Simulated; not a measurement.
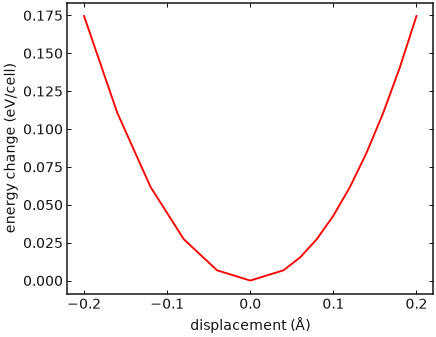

The plot gives the computed energy change against displacement.

How it was computed, with an electronic-structure code: one atom of a crystal moved along a line, all else fixed, by plane-wave density functional theory with PAW datasets, free energies less that of the undisturbed cell, pressure positive in compression; scalar-relativistic. Level: PBE, no spin polarisation.

For which of these solids was it computed?
A. MgO, Fm-3m (No. 225), 9.7 Å³/atom, direction [0.70711, 0.70711, 0.0], moved atom 1
B. Si₂W, I4/mmm (No. 139), 13.7 Å³/atom, direction [0.0, 0.0, 1.0], moved atom 9
C. GeSb₄Te₄, P-3m1 (No. 164), 31.8 Å³/atom, direction [0.0, -0.82562, 0.56422], moved atom 8

A, MgO: energy change from 0.0000 eV/cell to 0.1746 eV/cell. The others give: GeSb₄Te₄, energy change from 0.0000 eV/cell to 0.0640 eV/cell; Si₂W, energy change from 0.0000 eV/cell to 0.0932 eV/cell.

For MgO, limits of the calculation: reference crystal is not relaxed.

Run times: 20 of the runs behind this (PBE single point; inputs of 8 to 12 atoms) took 1.9 s to 3.3 min of wall time each (median 30 s), on 1 to 2 threads of various Arm Neoverse and Intel Xeon processors. The hosts were shared, so the times are rough. The program was a development build.
